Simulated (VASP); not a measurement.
# Run report: CO$_{2}$, optical-spectrum calculation (part 3 of 3)

The same run, continued: CO$_{2}$ (6 atoms in the cell); Kohn-Sham DFT of a periodic cell, revPBE with D3, VASP PAW PBE potentials, gw, no spin polarisation (VASP 6.6.1); cutoff 600 eV, 6×6×6 k-mesh, Gaussian smearing of 0.1 eV. The structure derives from a Materials Project entry.

Geometry of the input (Å; fractional positions):
```
4.2272  0.0000  0.0000
0.0000  4.2272  0.0000
0.0000  0.0000  4.6878
O  0.8048  0.8048  0.0000
O  0.1952  0.1952  0.0000
O  0.6952  0.3048  0.5000
O  0.3048  0.6952  0.5000
C  0.0000  0.0000  0.0000
C  0.5000  0.5000  0.5000
```

## Parts of OUTCAR, continued
```
    58.95976     0.89087     0.89087     0.91061    -0.00000     0.00000     0.00000
    59.60063     0.89407     0.89407     0.91305    -0.00000     0.00000     0.00000
    60.24149     0.89707     0.89707     0.91537    -0.00000     0.00000     0.00000
    60.88236     0.89991     0.89991     0.91758    -0.00000     0.00000     0.00000
    61.52323     0.90260     0.90260     0.91969    -0.00000     0.00000     0.00000
    62.16409     0.90515     0.90515     0.92171    -0.00000     0.00000     0.00000
    62.80496     0.90758     0.90758     0.92365    -0.00000     0.00000     0.00000
    63.44583     0.90990     0.90990     0.92550    -0.00000     0.00000     0.00000

  frequency dependent IMAGINARY DIELECTRIC FUNCTION (independent particle, no local field effects) current-current
     E(ev)      X         Y         Z        XY        YZ        ZX
  --------------------------------------------------------------------------------------------------------------
     0.00000     0.00000     0.00000     0.00000    -0.00000     0.00000     0.00000
     0.64087     0.00000     0.00000     0.00000    -0.00000     0.00000     0.00000
     1.28173    -0.00000    -0.00000     0.00000    -0.00000     0.00000     0.00000
     1.92260    -0.00000    -0.00000     0.00000    -0.00000     0.00000     0.00000
     2.56347    -0.00000    -0.00000     0.00000    -0.00000     0.00000     0.00000
     3.20433     0.00000     0.00000     0.00000    -0.00000     0.00000     0.00000
     3.84520     0.00000     0.00000     0.00000    -0.00000     0.00000     0.00000
     4.48607     0.00000     0.00000     0.00000     0.00000     0.00000     0.00000
     5.12694     0.00000     0.00000     0.00000     0.00000     0.00000     0.00000
     5.76780     0.00000     0.00000     0.00000    -0.00000     0.00000     0.00000
     6.40867    -0.00000    -0.00000     0.00000    -0.00000     0.00000     0.00000
     7.04954     0.00000     0.00000     0.00000    -0.00000     0.00000     0.00000
     7.69040     0.10129     0.10129     0.06131    -0.00000     0.00000     0.00000
     8.33127    11.61166    11.61166     0.29463     0.00000     0.00000     0.00000
     8.97214     9.10698     9.10698     0.50008     0.00000     0.00000     0.00000
     9.61300     0.19739     0.19739     0.09985     0.00000     0.00000     0.00000
    10.25387     0.16460     0.16460     0.40204    -0.00000     0.00000     0.00000
    10.89474     0.48151     0.48151     0.52434    -0.00000     0.00000     0.00000
    11.53561     0.49941     0.49941     1.61299    -0.00000     0.00000     0.00000
    12.17647     1.27616     1.27616     1.95500    -0.00000     0.00000     0.00000
    12.81734     0.80238     0.80238     0.83200    -0.00000     0.00000     0.00000
    13.45821     2.23789     2.23789     3.20412    -0.00000     0.00000     0.00000
    14.09907     1.85421     1.85421     1.75885    -0.00000     0.00000     0.00000
    14.73994     1.25735     1.25735     0.95875     0.00000     0.00000     0.00000
    15.38081     1.22418     1.22418     0.85343    -0.00000     0.00000     0.00000
    16.02167     0.20483     0.20483     0.59731    -0.00000     0.00000     0.00000
    16.66254     0.26132     0.26132     0.58913    -0.00000     0.00000     0.00000
    17.30341     0.28747     0.28747     0.85693     0.00000     0.00000     0.00000
    17.94427     0.81659     0.81659     1.22511    -0.00000     0.00000     0.00000
    18.58514     0.99121     0.99121     0.73419    -0.00000     0.00000     0.00000
    19.22601     1.22250     1.22250     0.60402     0.00000     0.00000     0.00000
    19.86688     1.81333     1.81333     2.66527     0.00000     0.00000     0.00000
    20.50774     1.08794     1.08794     1.08092    -0.00000     0.00000     0.00000
    21.14861     0.55248     0.55248     0.61645    -0.00000     0.00000     0.00000
    21.78948     0.35906     0.35906     1.09928    -0.00000     0.00000     0.00000
    22.43034     0.36817     0.36817     1.13506    -0.00000     0.00000     0.00000
    23.07121     0.67184     0.67184     0.97991    -0.00000     0.00000     0.00000
    23.71208     0.61958     0.61958     0.91942     0.00000     0.00000     0.00000
    24.35294     0.59287     0.59287     0.79554     0.00000     0.00000     0.00000
    24.99381     0.39800     0.39800     0.61153    -0.00000     0.00000     0.00000
    25.63468     0.31618     0.31618     0.52259     0.00000     0.00000     0.00000
    26.27555     0.32553     0.32553     0.31588    -0.00000     0.00000     0.00000
    26.91641     0.37219     0.37219     0.61629     0.00000     0.00000     0.00000
    27.55728     0.28999     0.28999     0.40345    -0.00000     0.00000     0.00000
    28.19815     0.54336     0.54336     0.28213    -0.00000     0.00000     0.00000
    28.83901     0.29783     0.29783     0.45540    -0.00000     0.00000     0.00000
    29.47988     0.24157     0.24157     0.47855     0.00000     0.00000     0.00000
    30.12075     0.34443     0.34443     0.52834    -0.00000     0.00000     0.00000
    30.76161     0.51687     0.51687     0.41296     0.00000     0.00000     0.00000
    31.40248     0.26755     0.26755     0.33539     0.00000     0.00000     0.00000
    32.04335     0.25802     0.25802     0.23866     0.00000     0.00000     0.00000
    32.68421     0.17131     0.17131     0.18368    -0.00000     0.00000     0.00000
    33.32508     0.15959     0.15959     0.26326    -0.00000     0.00000     0.00000
    33.96595     0.25660     0.25660     0.20618     0.00000     0.00000     0.00000
    34.60682     0.36431     0.36431     0.21483     0.00000     0.00000     0.00000
    35.24768     0.30294     0.30294     0.13294    -0.00000     0.00000     0.00000
    35.88855     0.28411     0.28411     0.13814     0.00000     0.00000     0.00000
    36.52942     0.10531     0.10531     0.07515    -0.00000     0.00000     0.00000
    37.17028     0.01585     0.01585     0.01831     0.00000     0.00000     0.00000
    37.81115     0.00383     0.00383     0.00227    -0.00000     0.00000     0.00000
    38.45202     0.01065     0.01065     0.00176    -0.00000     0.00000     0.00000
    39.09288     0.01521     0.01521     0.00448    -0.00000     0.00000     0.00000
    39.73375     0.01227     0.01227     0.00793    -0.00000     0.00000     0.00000
    40.37462     0.01088     0.01088     0.00269    -0.00000     0.00000     0.00000
    41.01548     0.01297     0.01297     0.01090    -0.00000     0.00000     0.00000
    41.65635     0.00809     0.00809     0.01436    -0.00000     0.00000     0.00000
    42.29722     0.01051     0.01051     0.00284    -0.00000     0.00000     0.00000
    42.93809     0.02171     0.02171     0.00705    -0.00000     0.00000     0.00000
    43.57895     0.01182     0.01182     0.00518     0.00000     0.00000     0.00000
    44.21982     0.01207     0.01207     0.01713    -0.00000     0.00000     0.00000
    44.86069     0.00972     0.00972     0.02132    -0.00000     0.00000     0.00000
    45.50155     0.01078     0.01078     0.02272    -0.00000     0.00000     0.00000
    46.14242     0.00847     0.00847     0.01712    -0.00000     0.00000     0.00000
    46.78329     0.01477     0.01477     0.01816    -0.00000     0.00000     0.00000
    47.42415     0.01665     0.01665     0.02525    -0.00000     0.00000     0.00000
    48.06502     0.01157     0.01157     0.01684    -0.00000     0.00000     0.00000
    48.70589     0.03262     0.03262     0.01292     0.00000     0.00000     0.00000
    49.34676     0.02146     0.02146     0.02205    -0.00000     0.00000     0.00000
    49.98762     0.09658     0.09658     0.02183    -0.00000     0.00000     0.00000
    50.62849     0.04971     0.04971     0.01495    -0.00000     0.00000     0.00000
    51.26936     0.06028     0.06028     0.00928    -0.00000     0.00000     0.00000
    51.91022     0.02785     0.02785     0.00427    -0.00000     0.00000     0.00000
    52.55109     0.00974     0.00974     0.00351    -0.00000     0.00000     0.00000
    53.19196     0.00023     0.00023     0.00003    -0.00000     0.00000     0.00000
    53.83282    -0.00000    -0.00000     0.00000    -0.00000     0.00000     0.00000
    54.47369    -0.00000    -0.00000     0.00000    -0.00000     0.00000     0.00000
    55.11456    -0.00000    -0.00000     0.00000    -0.00000     0.00000     0.00000
    55.75542    -0.00000    -0.00000     0.00000    -0.00000     0.00000     0.00000
    56.39629    -0.00000    -0.00000     0.00000    -0.00000     0.00000     0.00000
    57.03716    -0.00000    -0.00000     0.00000    -0.00000     0.00000     0.00000
    57.67803    -0.00000    -0.00000     0.00000    -0.00000     0.00000     0.00000
    58.31889    -0.00000    -0.00000     0.00000    -0.00000     0.00000     0.00000
    58.95976    -0.00000    -0.00000     0.00000    -0.00000     0.00000     0.00000
    59.60063    -0.00000    -0.00000     0.00000    -0.00000     0.00000     0.00000
    60.24149    -0.00000    -0.00000     0.00000    -0.00000     0.00000     0.00000
    60.88236    -0.00000    -0.00000     0.00000    -0.00000     0.00000     0.00000
    61.52323    -0.00000    -0.00000     0.00000    -0.00000     0.00000     0.00000
    62.16409    -0.00000    -0.00000     0.00000    -0.00000     0.00000     0.00000
    62.80496    -0.00000    -0.00000     0.00000    -0.00000     0.00000     0.00000
    63.44583    -0.00000    -0.00000     0.00000    -0.00000     0.00000     0.00000

  frequency dependent      REAL DIELECTRIC FUNCTION (independent particle, no local field effects) current-current
     E(ev)        X           Y           Z          XY          YZ          ZX
  --------------------------------------------------------------------------------------------------------------
     0.00000     2.73032     2.73032     1.76334     0.00000     0.00000     0.00000
     0.64087     2.73755     2.73755     1.76481     0.00000     0.00000     0.00000
     1.28173     2.75994     2.75994     1.76931     0.00000     0.00000     0.00000
     1.92260     2.79886     2.79886     1.77699     0.00000     0.00000     0.00000
     2.56347     2.85701     2.85701     1.78812     0.00000     0.00000     0.00000
     3.20433     2.93891     2.93891     1.80314     0.00000     0.00000     0.00000
     3.84520     3.05192     3.05192     1.82271     0.00000     0.00000     0.00000
     4.48607     3.20834     3.20834     1.84786     0.00000     0.00000     0.00000
     5.12694     3.42992     3.42992     1.88018     0.00000     0.00000     0.00000
     5.76780     3.75875     3.75875     1.92241     0.00000     0.00000     0.00000
     6.40867     4.28859     4.28859     1.97989     0.00000     0.00000     0.00000
     7.04954     5.28637     5.28637     2.06661     0.00000     0.00000     0.00000
     7.69040     8.00543     8.00543     2.21654     0.00000     0.00000     0.00000
     8.33127    12.10269    12.10269     2.48474    -0.00000     0.00000     0.00000
     8.97214    -5.25846    -5.25846     1.93743    -0.00000     0.00000     0.00000
     9.61300    -3.74276    -3.74276     2.21444     0.00000     0.00000     0.00000
    10.25387    -0.74810    -0.74810     2.44794    -0.00000     0.00000     0.00000
    10.89474     0.32078     0.32078     2.52074    -0.00000     0.00000     0.00000
    11.53561     0.85884     0.85884     2.81910    -0.00000     0.00000     0.00000
    12.17647     0.75080     0.75080     1.57438     0.00000     0.00000     0.00000
    12.81734     1.22715     1.22715     2.45309     0.00000     0.00000     0.00000
    13.45821     2.49408     2.49408     2.41063     0.00000     0.00000     0.00000
    14.09907    -0.12142    -0.12142     0.62259    -0.00000     0.00000     0.00000
    14.73994     0.32150     0.32150     0.61473     0.00000     0.00000     0.00000
    15.38081    -0.00529    -0.00529     0.75644     0.00000     0.00000     0.00000
    16.02167     0.31252     0.31252     0.89462     0.00000     0.00000     0.00000
    16.66254     0.70249     0.70249     1.12530    -0.00000     0.00000     0.00000
    17.30341     1.01886     1.01886     1.59020     0.00000     0.00000     0.00000
    17.94427     1.28235     1.28235     1.38092    -0.00000     0.00000     0.00000
    18.58514     1.31341     1.31341     1.31588    -0.00000     0.00000     0.00000
    19.22601     1.32269     1.32269     1.55041    -0.00000     0.00000     0.00000
    19.86688     0.44131     0.44131     1.10613     0.00000     0.00000     0.00000
    20.50774     0.42957     0.42957     0.34809    -0.00000     0.00000     0.00000
    21.14861    -0.00036    -0.00036     0.69439     0.00000     0.00000     0.00000
    21.78948     0.47898     0.47898     1.25118     0.00000     0.00000     0.00000
    22.43034     0.68625     0.68625     0.83805    -0.00000     0.00000     0.00000
    23.07121     0.59382     0.59382     0.40856     0.00000     0.00000     0.00000
    23.71208     0.51057     0.51057     0.57307     0.00000     0.00000     0.00000
    24.35294     0.47371     0.47371     0.29780    -0.00000     0.00000     0.00000
    24.99381     0.45292     0.45292     0.41537    -0.00000     0.00000     0.00000
    25.63468     0.58153     0.58153     0.54083     0.00000     0.00000     0.00000
    26.27555     0.62937     0.62937     0.48575    -0.00000     0.00000     0.00000
    26.91641     0.65646     0.65646     0.74625     0.00000     0.00000     0.00000
    27.55728     0.78667     0.78667     0.60747     0.00000     0.00000     0.00000
    28.19815     0.59783     0.59783     0.55149    -0.00000     0.00000     0.00000
    28.83901     0.47793     0.47793     0.56508    -0.00000     0.00000     0.00000
    29.47988     0.64431     0.64431     0.56386     0.00000     0.00000     0.00000
    30.12075     0.65974     0.65974     0.73082     0.00000     0.00000     0.00000
    30.76161     0.48611     0.48611     0.57078    -0.00000     0.00000     0.00000
    31.40248     0.56585     0.56585     0.54042    -0.00000     0.00000     0.00000
    32.04335     0.54565     0.54565     0.60244    -0.00000     0.00000     0.00000
    32.68421     0.60833     0.60833     0.51785     0.00000     0.00000     0.00000
    33.32508     0.75549     0.75549     0.60795     0.00000     0.00000     0.00000
    33.96595     0.72339     0.72339     0.57042    -0.00000     0.00000     0.00000
    34.60682     0.71966     0.71966     0.55420    -0.00000     0.00000     0.00000
    35.24768     0.57525     0.57525     0.55029     0.00000     0.00000     0.00000
    35.88855     0.45825     0.45825     0.51072    -0.00000     0.00000     0.00000
    36.52942     0.44089     0.44089     0.60288     0.00000     0.00000     0.00000
    37.17028     0.53440     0.53440     0.63056     0.00000     0.00000     0.00000
    37.81115     0.61799     0.61799     0.67212     0.00000     0.00000     0.00000
    38.45202     0.66224     0.66224     0.70350     0.00000     0.00000     0.00000
    39.09288     0.67997     0.67997     0.72768     0.00000     0.00000     0.00000
    39.73375     0.70584     0.70584     0.74958    -0.00000     0.00000     0.00000
    40.37462     0.72549     0.72549     0.76417     0.00000     0.00000     0.00000
    41.01548     0.74451     0.74451     0.77786    -0.00000     0.00000     0.00000
    41.65635     0.75794     0.75794     0.78863     0.00000     0.00000     0.00000
    42.29722     0.77222     0.77222     0.79545    -0.00000     0.00000     0.00000
    42.93809     0.78649     0.78649     0.81293    -0.00000     0.00000     0.00000
    43.57895     0.79376     0.79376     0.82185     0.00000     0.00000     0.00000
    44.21982     0.79294     0.79294     0.83423     0.00000     0.00000     0.00000
    44.86069     0.80095     0.80095     0.83478     0.00000     0.00000     0.00000
    45.50155     0.81821     0.81821     0.83274     0.00000     0.00000     0.00000
    46.14242     0.82667     0.82667     0.83994     0.00000     0.00000     0.00000
    46.78329     0.84000     0.84000     0.84929     0.00000     0.00000     0.00000
    47.42415     0.84321     0.84321     0.85285     0.00000     0.00000     0.00000
    48.06502     0.85198     0.85198     0.85582     0.00000     0.00000     0.00000
    48.70589     0.87269     0.87269     0.85760     0.00000     0.00000     0.00000
    49.34676     0.88111     0.88111     0.86509     0.00000     0.00000     0.00000
    49.98762     0.86864     0.86864     0.86921    -0.00000     0.00000     0.00000
    50.62849     0.87161     0.87161     0.86961    -0.00000     0.00000     0.00000
    51.26936     0.81681     0.81681     0.86118     0.00000     0.00000     0.00000
    51.91022     0.79557     0.79557     0.86352    -0.00000     0.00000     0.00000
    52.55109     0.81192     0.81192     0.87070    -0.00000     0.00000     0.00000
    53.19196     0.83689     0.83689     0.87887    -0.00000     0.00000     0.00000
    53.83282     0.84969     0.84969     0.88421    -0.00000     0.00000     0.00000
    54.47369     0.85820     0.85820     0.88863    -0.00000     0.00000     0.00000
    55.11456     0.86487     0.86487     0.89254    -0.00000     0.00000     0.00000
    55.75542     0.87048     0.87048     0.89610    -0.00000     0.00000     0.00000
    56.39629     0.87538     0.87538     0.89938    -0.00000     0.00000     0.00000
    57.03716     0.87977     0.87977     0.90245    -0.00000     0.00000     0.00000
    57.67803     0.88377     0.88377     0.90533    -0.00000     0.00000     0.00000
    58.31889     0.88745     0.88745     0.90804    -0.00000     0.00000     0.00000
    58.95976     0.89087     0.89087     0.91061    -0.00000     0.00000     0.00000
    59.60063     0.89407     0.89407     0.91305    -0.00000     0.00000     0.00000
    60.24149     0.89707     0.89707     0.91537    -0.00000     0.00000     0.00000
    60.88236     0.89991     0.89991     0.91758    -0.00000     0.00000     0.00000
    61.52323     0.90260     0.90260     0.91969    -0.00000     0.00000     0.00000
    62.16409     0.90515     0.90515     0.92171    -0.00000     0.00000     0.00000
    62.80496     0.90758     0.90758     0.92365    -0.00000     0.00000     0.00000
    63.44583     0.90990     0.90990     0.92550    -0.00000     0.00000     0.00000
```

## CONTCAR
```
CO2
   1.00000000000000
     4.2272127900000003    0.0000000000000000    0.0000000000000000
     0.0000000000000000    4.2272127900000003    0.0000000000000000
     0.0000000000000000    0.0000000000000000    4.6877715899999997
  O               C
     4     2
Direct
     0.8048268599999986    0.8048268599999986    0.0000000000000000
     0.1951731400000014    0.1951731400000014    0.0000000000000000
     0.6951731400000014    0.3048268599999986    0.5000000000000000
     0.3048268599999986    0.6951731400000014    0.5000000000000000
     0.0000000000000000    0.0000000000000000    0.0000000000000000
     0.5000000000000000    0.5000000000000000    0.5000000000000000

  0.00000000E+00  0.00000000E+00  0.00000000E+00
  0.00000000E+00  0.00000000E+00  0.00000000E+00
  0.00000000E+00  0.00000000E+00  0.00000000E+00
  0.00000000E+00  0.00000000E+00  0.00000000E+00
  0.00000000E+00  0.00000000E+00  0.00000000E+00
  0.00000000E+00  0.00000000E+00  0.00000000E+00
```

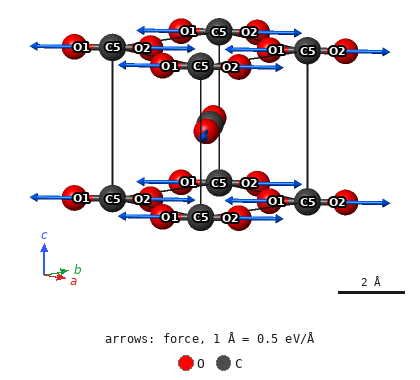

Forces on the atoms as blue arrows (ball-and-stick view of the cell of the calculation, seen at an oblique angle; atoms are numbered from 1 in the order of the input). The largest act on all 4 O atoms (0.69 eV/Å). The geometry is not a stationary point of this energy.

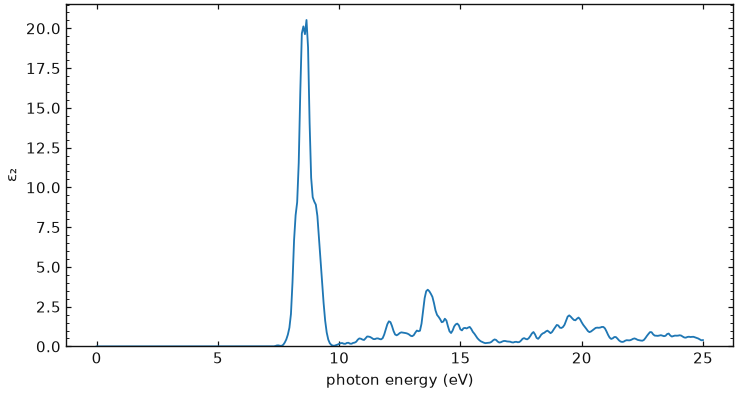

Imaginary part of the dielectric function (first component that the program prints). The highest peak, 20.5, lies at 8.65 eV.

The VASP run behind this (6 atoms in its input) took 86 s of wall time on one MPI rank of AMD EPYC 9R45 (Zen 5). The command was `mpirun -np 1 vasp_std > vasp.out`. The host was shared, so the time is rough.
